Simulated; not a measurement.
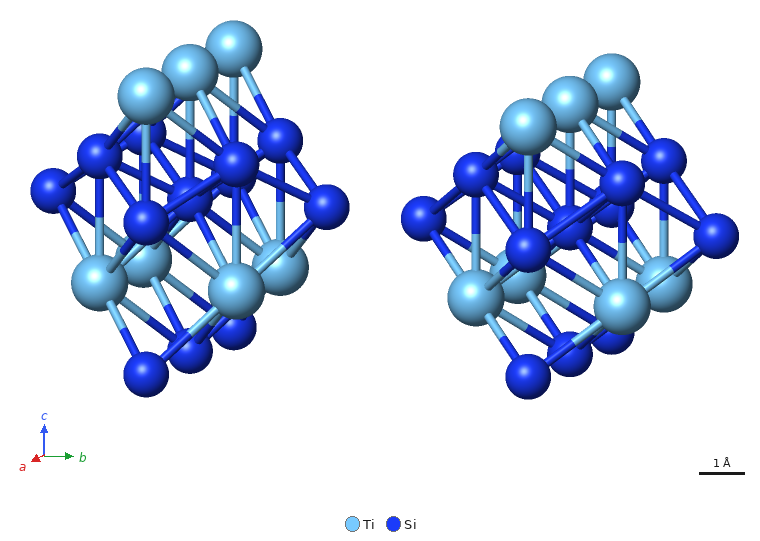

Two geometries of crystalline TiSi$_{2}$ (set up in Immm), drawn at one scale. One is the start of a relaxation, the other its converged end. Style: ball-and-stick. Shown: the atoms within 4.2 Å of the atom that moves most (axes of the conventional cell (2 times the calculation's cell)), slightly off an axis. Lengths and directions refer to the drawn axes.

Level of theory: Kohn-Sham DFT of a periodic cell, PBEsol, DFT+U, built-in PAW. (plane-wave cutoff 420 eV; k-point mesh 12 × 12 × 12; occupations fermi-dirac; smearing width 0.05 eV; no spin polarisation; U = 6 eV on Ti d; cell and atoms relaxed; force threshold 0.01 eV/Å; at most 40 steps)

### Which geometry has the lower energy?

The left one is the relaxed one. The run lets cell and atoms move. The largest moves relative to the cell, 0.16 Å, are those of Si atoms. Ti stays in place. The drawn cell changes as follows: a 2.946 → 3.092 Å (+5.0 %), b 3.424 → 3.201 Å (−6.5 %), c 8.424 → 9.141 Å (+8.5 %); the volume changes by +6.5 %. Near-neighbour distances that change, for instance: Si–Si 2.866 → 3.431 Å, Ti–Ti 2.946 → 3.092 Å, Si–Ti 2.675 → 2.810 Å, Si–Si 2.629 → 2.500 Å. The space group stays Immm (No. 71). After 12 accepted moves (15 points after the start) the energy has fallen by 17.7 meV per atom. Largest force component: 0.27 eV/Å at the start, 0.00047 eV/Å at the end. Pressure: 1.74 GPa at the start and 0.01 GPa at the end. The line search rejected the trial step at point 6 of the run, counted from 0. At 2 points the geometry stayed and the basis and grid were re-selected for the new cell (energy shift of 0.8 meV per atom at most each time). The run took 5.7 min on 2 threads of Intel(R) Xeon(R) Processor @ 2.50GHz (Skylake/Cascade Lake), on a shared host, peak memory 0.64 GiB.
